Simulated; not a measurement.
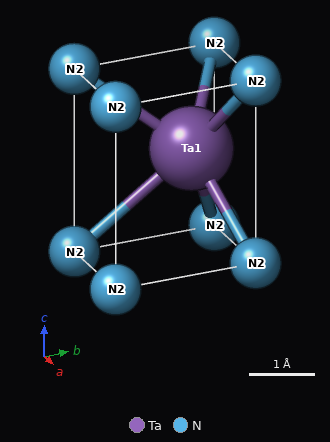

Fig. 1: The structure (ball-and-stick view of the cell of the calculation, seen slightly off an axis; atoms are numbered from 1 in the order of the input). An atom can appear more than once, as a periodic image. Near neighbours in the periodic cell (some may lie outside the picture): Ta has 6 N at 2.01 to 2.41 Å and 8 Ta at 2.88 to 2.94 Å; N has 6 Ta at 2.01 to 2.41 Å.

**What a change does: single-point calculation on TaN**

System: TaN (P1, 2 atoms in the cell).
Method of the first run: DFT PBEsol, scalar-relativistic, plane waves, PAW, no spin polarisation.

The structure derives from an entry of the Crystallography Open Database. Text and figures count atoms from 1; the logs count them from 0 in places.

**Input, the first run**
```yaml
crystal:
  lattice:
    - [2.9379988584, 0.0, 0.0]
    - [-1.4689994292, 2.5443816477, 0.0]
    - [0.0, 0.0, 2.883]
  atoms:
    - { symbol: Ta, position: [0.4030759781, 0.7177218261, 0.5450585538] }
    - { symbol: "N", position: [0.0, 0.0, 0.0] }
basis:
  ecutwfc: 420
kpoints:
  mp_grid: { grid: [18, 18, 16] }
hamiltonian:
  xc: pbesol
scf:
  occupations: { method: gaussian, width: 0.15 }
output:
  forces: true
  stress: true
  eigenvalues: true
```

Launched with:
```bash
dft run input.yaml --threads 1 --pin off --max-ram 2560MiB --backend cpu --events-out ev --progress --plain --runs-dir out
```

Hardware: 1 thread of Intel Xeon @ 2.50GHz (Skylake/Cascade Lake), 32 GiB of memory available, shared host.

**Output, shortened to warnings, some set-up lines, iterations and results (the first run)**
```
Basis set: ecut = 420 eV, 405 PW (Γ), exchange–correlation on 40×40×40 points (8 copies of the dense FFT grid, shifted against one another)
Symmetry: 1 space group operations
k-points: 2596 of 5184 (time reversal used)
Initial density: superposition of atomic densities (neutral atoms: chi_scale 0, normalization atom), corrected by the library's trained network
[...]
SCF iter   1: F=—  HF=-10187.294594 eV  |F-HF|=—  |Δ(HF+E_count)|=         —  Δρ=1.77e-2  dr2=6.22e-2  ethr=1.77e-3  ⟨swp⟩=5.2  Hψ=166207  notcnv=0
SCF iter   2: F=—  HF=-10187.287322 eV  |F-HF|=—  |Δ(HF+E_count)|=   7.27e-3  Δρ=1.05e-2  dr2=2.56e-2  ethr=3.46e-4  ⟨swp⟩=1.0  Hψ=54516  notcnv=0
SCF iter   3: F=—  HF=-10187.281703 eV  |F-HF|=—  |Δ(HF+E_count)|=   5.62e-3  Δρ=1.03e-3  dr2=1.40e-4  ethr=1.42e-4  ⟨swp⟩=2.1  Hψ=41778  notcnv=0
SCF iter   4: F=—  HF=-10187.281639 eV  |F-HF|=—  |Δ(HF+E_count)|=   6.42e-5  Δρ=2.10e-4  dr2=8.22e-6  ethr=7.78e-7  ⟨swp⟩=2.2  Hψ=55568  notcnv=0
SCF iter   5: F=—  HF=-10187.281650 eV  |F-HF|=—  |Δ(HF+E_count)|=   1.14e-5  Δρ=3.43e-5  dr2=2.26e-7  ethr=4.57e-8  ⟨swp⟩=2.9  Hψ=54112  notcnv=0
SCF iter   6: F=-10187.281650 eV  HF=-10187.281650 eV  |F-HF|=3.34e-9  |Δ(HF+E_count)|=   7.66e-8  Δρ=7.54e-6  dr2=7.57e-9  ethr=5.56e-10  ⟨swp⟩=6.1  Hψ=159909  notcnv=0
SCF 1 converged in 6 iterations: F = -10187.281650 eV  dr2 = 7.57e-9
SCF converged after 6 iterations
Free energy (F): -10187.281650 eV
Harris-Foulkes:  -10187.281650 eV  (|F-HF|=3.34e-9)
Internal energy: -10187.280945 eV  (E = F + TS)
E sigma→0 (E₀):  -10187.281298 eV
Entropy (-TS):   -0.000705 eV (-0.352 meV/atom)
Fermi energy:    20.127109 eV
--- Per-component energies (eV) ---
  E_band       = -54.475087
  E_kinetic    = 500.269665
  E_local      = -615.345960  (includes V_loc(G=0)·N_el)
  E_nonlocal   = 63.080021
  E_hartree    = 207.385375
  E_xc         = -278.157569
  E_vxc        = -281.987882  (∫ρ·V_xc dr)
  E_paw        = -8395.621260  (= ΣΔE_a)
  E_vpaw       = -135.261092  (= ΣTr[D̂ρ^β])
  E_aug_tail   = 0.000225  (compensation charges beyond the density's cutoff)
  E_ewald      = -1669.133188
  E_core_change = 0.241745  (= ΣΔE_core)
  E_smearing   = -0.000705  (= −TS)
  E_closure    = -0.000000  (closes the sum)
  Σ components = -10187.281650   (vs F -10187.281650, Δ=0.00e0)
--- Forces (eV/Å), atoms counted from 1 ---
  atom   1  Ta    -2.03309032    -1.72928823    -2.05939618
  atom   2  N      2.03309945     1.72929585     2.05946504
  max |Σ_I F_I| component: 6.89e-5 eV/Å
--- Stress (GPa, compression-positive) ---
        5.160861       4.433069       7.818966
        4.433069      -0.916293       6.010053
        7.818965       6.010052       7.150088
  P = ⅓ Tr σ = 3.7982 GPa (37.982 kbar)
```

The second run used a changed input.

**The two runs side by side**

| quantity | the first run | the second run |
| --- | --- | --- |
| outcome | converged | converged |
| free energy per atom (eV) | −5093.6408 | −5093.8010 |
| gap on the mesh (eV) | 0.00 | 0.00 |
| pressure (GPa) | 3.80 | −3.94 |
| largest force (eV/Å) | 3.371 | 1.015 |
| SCF iterations | 6 | 6 |
| irreducible k-points | 2596 | 2596 |
| plane waves at Γ | 405 | 405 |
| wall time (shared host) | 56 s | 54 s |

What was changed in the input?

The change (lines with − go, lines with + come):
```diff
-    - { symbol: Ta, position: [0.4030759781, 0.7177218261, 0.5450585538] }
+    - { symbol: Ta, position: [0.3565808816, 0.6836850531, 0.5150195179] }
```

With the same functional and potentials, the second run lies 160.2 meV per atom lower. The pressure goes from 3.80 to −3.94 GPa. The largest force goes from 3.371 to 1.015 eV/Å. The number of SCF iterations is the same.

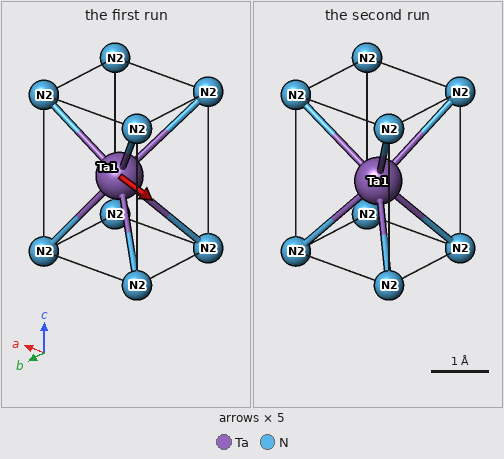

Fig. 2: The two input geometries at one scale (ball-and-stick view of the cell of the calculation, seen at an oblique angle). The red arrows on the first give the shifts of the atoms relative to the cell, magnified 5 times. The largest move is that of Ta1, 0.15 Å. N stays in place. The cell stays as it was. Among the contacts that change: Ta1–N2 2.007 → 2.153 Å.

**Output, shortened to warnings, some set-up lines, iterations and results (the second run)**
```
Basis set: ecut = 420 eV, 405 PW (Γ), exchange–correlation on 40×40×40 points (8 copies of the dense FFT grid, shifted against one another)
Symmetry: 1 space group operations
k-points: 2596 of 5184 (time reversal used)
Initial density: superposition of atomic densities (neutral atoms: chi_scale 0, normalization atom), corrected by the library's trained network
[...]
SCF iter   1: F=—  HF=-10187.614306 eV  |F-HF|=—  |Δ(HF+E_count)|=         —  Δρ=1.72e-2  dr2=6.02e-2  ethr=1.77e-3  ⟨swp⟩=5.2  Hψ=165534  notcnv=0
SCF iter   2: F=—  HF=-10187.607647 eV  |F-HF|=—  |Δ(HF+E_count)|=   6.66e-3  Δρ=1.03e-2  dr2=2.54e-2  ethr=3.34e-4  ⟨swp⟩=1.0  Hψ=54516  notcnv=0
SCF iter   3: F=—  HF=-10187.602142 eV  |F-HF|=—  |Δ(HF+E_count)|=   5.51e-3  Δρ=1.07e-3  dr2=1.49e-4  ethr=1.41e-4  ⟨swp⟩=2.1  Hψ=42297  notcnv=0
SCF iter   4: F=—  HF=-10187.602074 eV  |F-HF|=—  |Δ(HF+E_count)|=   6.78e-5  Δρ=2.21e-4  dr2=6.88e-6  ethr=8.29e-7  ⟨swp⟩=2.0  Hψ=53827  notcnv=0
SCF iter   5: F=—  HF=-10187.602077 eV  |F-HF|=—  |Δ(HF+E_count)|=   2.39e-6  Δρ=2.20e-5  dr2=7.25e-8  ethr=3.82e-8  ⟨swp⟩=2.4  Hψ=48349  notcnv=0
SCF iter   6: F=-10187.602077 eV  HF=-10187.602077 eV  |F-HF|=4.65e-9  |Δ(HF+E_count)|=   1.33e-8  Δρ=6.27e-6  dr2=6.80e-9  ethr=4.03e-10  ⟨swp⟩=3.2  Hψ=134884  notcnv=0
SCF 1 converged in 6 iterations: F = -10187.602077 eV  dr2 = 6.80e-9
SCF converged after 6 iterations
Free energy (F): -10187.602077 eV
Harris-Foulkes:  -10187.602077 eV  (|F-HF|=4.65e-9)
Internal energy: -10187.601400 eV  (E = F + TS)
E sigma→0 (E₀):  -10187.601738 eV
Entropy (-TS):   -0.000676 eV (-0.338 meV/atom)
Fermi energy:    20.045575 eV
--- Per-component energies (eV) ---
  E_band       = -54.450595
  E_kinetic    = 499.013219
  E_local      = -605.876896  (includes V_loc(G=0)·N_el)
  E_nonlocal   = 62.543488
  E_hartree    = 203.264875
  E_xc         = -277.935379
  E_vxc        = -281.707761  (∫ρ·V_xc dr)
  E_paw        = -8395.350002  (= ΣΔE_a)
  E_vpaw       = -134.952090  (= ΣTr[D̂ρ^β])
  E_aug_tail   = 0.000206  (compensation charges beyond the density's cutoff)
  E_ewald      = -1673.502657
  E_core_change = 0.241745  (= ΣΔE_core)
  E_smearing   = -0.000676  (= −TS)
  E_closure    = -0.000000  (closes the sum)
  Σ components = -10187.602077   (vs F -10187.602077, Δ=0.00e0)
--- Forces (eV/Å), atoms counted from 1 ---
  atom   1  Ta    -0.58815931    -0.56155297    -0.60714220
  atom   2  N      0.58816358     0.56155673     0.60721064
  max |Σ_I F_I| component: 6.84e-5 eV/Å
--- Stress (GPa, compression-positive) ---
       -3.501629       0.765613       0.746341
        0.765614      -4.625504       0.680861
        0.746340       0.680861      -3.702106
  P = ⅓ Tr σ = -3.9431 GPa (-39.431 kbar)
```

For both runs: Spin–orbit coupling is left out, which matters for Ta.
